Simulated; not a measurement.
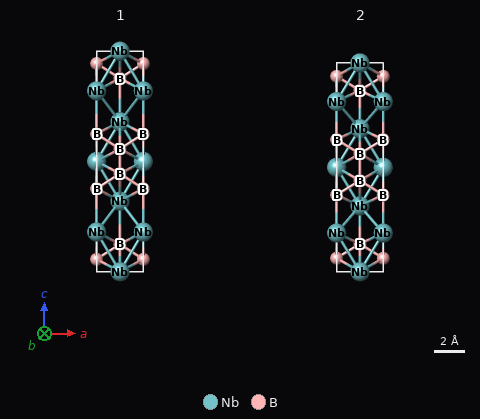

Two geometries of solid Nb3B4 (set up in Immm), drawn at one scale. One is the start of a relaxation, the other its converged end. The picture is a ball-and-stick view of the conventional cell (2 times the calculation's cell), seen along the b axis. Lengths and directions refer to the drawn axes.

Method: Kohn-Sham DFT of a periodic cell, PBEsol, built-in PAW. (plane-wave cutoff 420 eV; k-point mesh 12 × 12 × 12; occupations fermi-dirac; smearing width 0.05 eV; no spin polarisation; cell and atoms relaxed; force threshold 0.01 eV/Å; at most 40 steps)

**Which geometry has the lower energy?**

Structure 2 is the relaxed one. The run lets cell and atoms move. The largest moves relative to the cell, 0.12 Å, are those of B atoms. Largest moves by element: B 0.12 Å, Nb 0.07 Å. Cell: a 3.137 → 3.132 Å (−0.2 %), b 3.305 → 3.279 Å (−0.8 %), c 14.820 → 14.030 Å (−5.3 %). Volume −6.2 %. Some distances before and after: B–Nb 2.905 → 2.558 Å, Nb–Nb 3.082 → 2.907 Å, B–B 1.660 → 1.805 Å, B–Nb 2.471 → 2.358 Å. The space group stays Immm (No. 71). The energy falls by 105 meV per atom in 6 accepted moves (8 points after the start). The largest force component goes from 2.7 to 0.00019 eV/Å. Pressure: −12.55 GPa at the start and 0.00 GPa at the end. The SCF was repeated twice at an unchanged geometry on a basis and grid sized afresh for the cell, which shifted the energy by 0.4 meV per atom at most. The run took 41 s on 4 threads of Intel(R) Xeon(R) 6975P-C (Granite Rapids), on a shared host, peak memory 0.86 GiB.
